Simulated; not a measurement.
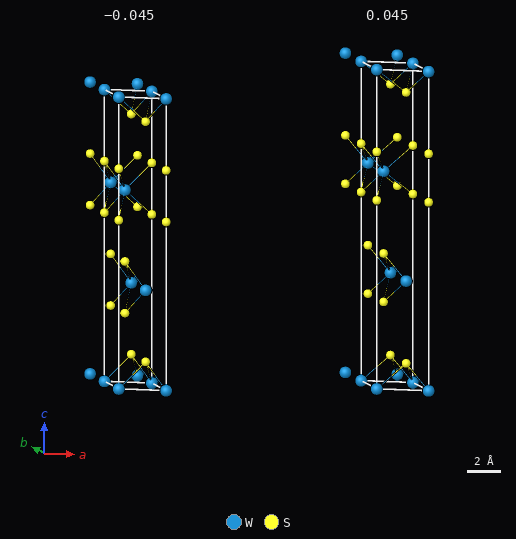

Solid WS2 (set up in R3m), under equal strain along all axes (cell held, atoms relaxed), with energies (extrapolated to zero smearing) counted from the relaxed crystal, which is the row at zero. The picture shows the first and the last member. The picture is a ball-and-stick view of the cell of the calculation, repeated 1 × 2 × 1 with one cell outlined, seen slightly off an axis.

Computed with an electronic-structure code: DFT PBEsol, scalar-relativistic, plane waves, PAW. Set-up: plane-wave cutoff 420 eV; k-point mesh 12 × 12 × 2; occupations gaussian; smearing width 0.02 eV; no spin polarisation; atoms relaxed in a fixed cell; force threshold 0.008 eV/Å.

| strain | energy (meV/atom) | a (Å) | c (Å) | band gap (eV) |
| --- | --- | --- | --- | --- |
| −0.045 | 82.00 | 3.006 | 18.293 | 0.92 |
| −0.03 | ? | ? | ? | ? |
| −0.015 | 8.26 | 3.100 | 18.868 | 1.09 |
| 0.0 | 0.00 | 3.147 | 19.155 | 1.15 |
| 0.015 | 7.68 | 3.194 | 19.442 | 1.11 |
| 0.03 | 29.54 | 3.242 | 19.730 | 0.84 |
| 0.045 | 64.11 | 3.289 | 20.017 | 0.58 |

**One row is withheld. What does the calculation give there?**

A parabola through three neighbouring rows (−0.045, −0.015, 0.0) gives, with Lagrange weights, (0.3333)(82.00) + (1.0000)(8.26) + (−0.3333)(0.00) = 35.59 meV/atom. The calculation gives 34.68 meV/atom (a = 3.053 Å, c = 18.580 Å). The estimate is 0.91 meV/atom too high. For the gap a parabola through the rows −0.045, −0.015, 0.0 gives 1.01 eV, and the calculation 1.02 eV (semilocal gaps, lower than measured ones as a rule). From the first member to the last: W–W 3.006 → 3.289 Å, S–W 2.371 → 2.432 Å.

The whole series:

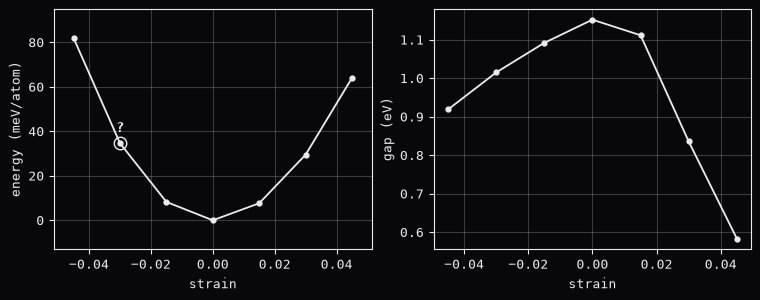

Limits of the set-up: without a dispersion correction the spacing of layers or molecules that only dispersion holds together is unreliable.

Wall times with 9 atoms in the input, where recorded: PBEsol single point, 25 s; PBEsol relaxation (6 runs), 64 s to 1.8 min each. They ran on one thread of Intel Xeon Platinum 8488C (Sapphire Rapids). Launch command: `dft run input.yaml --threads 1 --pin off --max-ram 2560MiB --backend cpu --events-out ev --progress --plain --runs-dir out`. The times give a sense of scale, and aren't a controlled comparison. The hosts were shared, and the program was a development build.
